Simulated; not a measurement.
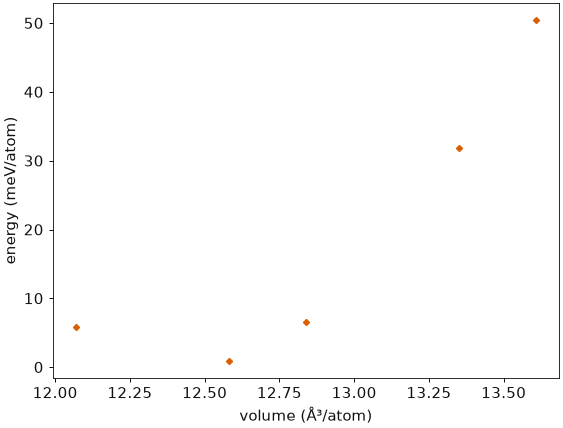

The picture above shows the energy against volume for LuC₂, space group I4/mmm (No. 139).

Cell as given: a = 3.941 Å, b = 3.941 Å, c = 3.941 Å, α = 126.20°, β = 126.20°, γ = 79.55°; 3 atoms.

Method: plane-wave DFT, no spin polarisation; energies at scaled volumes of the given cell, shape and fractions fixed, counted from the fit's minimum, third-order Birch-Murnaghan fit. Level: PBEsol.

k mesh 10×10×10; occupations Fermi–Dirac; smearing width 0.05 eV; potentials built-in PAW; wave cutoff 420 eV; density cutoff 1680 eV.

The points at volume 12.32 Å³/atom and 13.10 Å³/atom are left out of the plot. What values does the calculation give there?

```tsv
volume (Å³/atom)	energy (meV/atom)
12.32	0.50
13.10	17.08
```

Note: the atomic fractions, and in a volume scan the shape, are frozen while scaling, which makes layered, chain and framework solids too stiff.

Time and hardware: the PBEsol equation of state behind this (3 atoms in its input) took 19 s on 2 threads of AMD EPYC 7R43 (Zen 3). The host was shared, and the program was a development build.
